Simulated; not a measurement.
Take the following structure.

```
CELL_PARAMETERS angstrom
5.72614 0.00000 0.00000
-2.86307 4.95898 0.00000
0.00000 0.00000 7.06890
ATOMIC_POSITIONS crystal
Ba 0.33333 0.66667 0.67162
Ti 0.33333 0.66667 0.18585
O 0.17021 0.34042 0.31819
O 0.17021 0.82979 0.31819
O 0.65958 0.82979 0.31819
Ba 0.00000 0.00000 0.00495
Ti 0.00000 0.00000 0.51919
O 0.83687 0.67375 0.65152
O 0.83687 0.16313 0.65152
O 0.32625 0.16313 0.65152
Ba 0.66667 0.33333 0.33829
Ti 0.66667 0.33333 0.85252
O 0.50354 0.00708 0.98485
O 0.50354 0.49646 0.98485
O 0.99292 0.49646 0.98485
```

### Characterise the structure given above.

The material is BaTiO3. The structure has R3m (No. 160) symmetry and a rhombohedral (trigonal R) lattice. Cell content: 3 Ba, 3 Ti, 9 O, that is 3 formula units. The polyhedra are TiO6 octahedra; they share corners. Ba is linked to twelve O at 2.78 to 2.98 Å. Ti sits among six O in a distorted octahedral arrangement at 1.87 to 2.21 Å. The coordination shell of O holds four Ba and two Ti in a distorted octahedral arrangement (2.78 to 2.98 Å to Ba, 1.87 to 2.21 Å to Ti). The bonds build a three-dimensional framework.

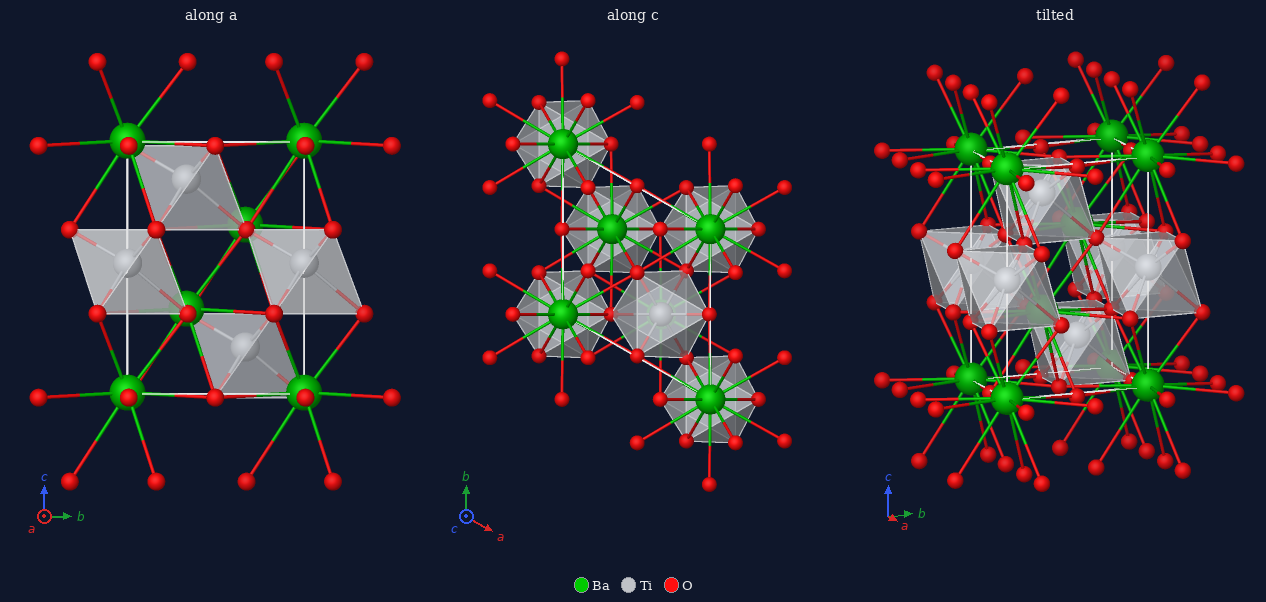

The image is a polyhedral drawing of a crystal, viewed along the a axis, along the c axis and slightly off an axis. The conventional unit cell is outlined; an atom on or near a face, edge or corner is repeated at each equivalent position. A few atoms beyond the faces are included. Colours: barium green, titanium light grey, oxygen red.

Provenance: a structure as deposited in the Crystallography Open Database. The final geometry of a relaxation with DFT PBE, scalar-relativistic, plane waves, PAW is shown.

A run of the PBE cell relaxation behind this (5 atoms in its input) needed 2 min on one thread of Arm Neoverse N1, with a peak memory of 0.39 GiB. Launch command: `dft run input.yaml --threads 1 --pin off --max-ram 2560MiB --backend cpu --events-out ev --progress --plain --runs-dir out`. The host was shared, and the program was a development build.
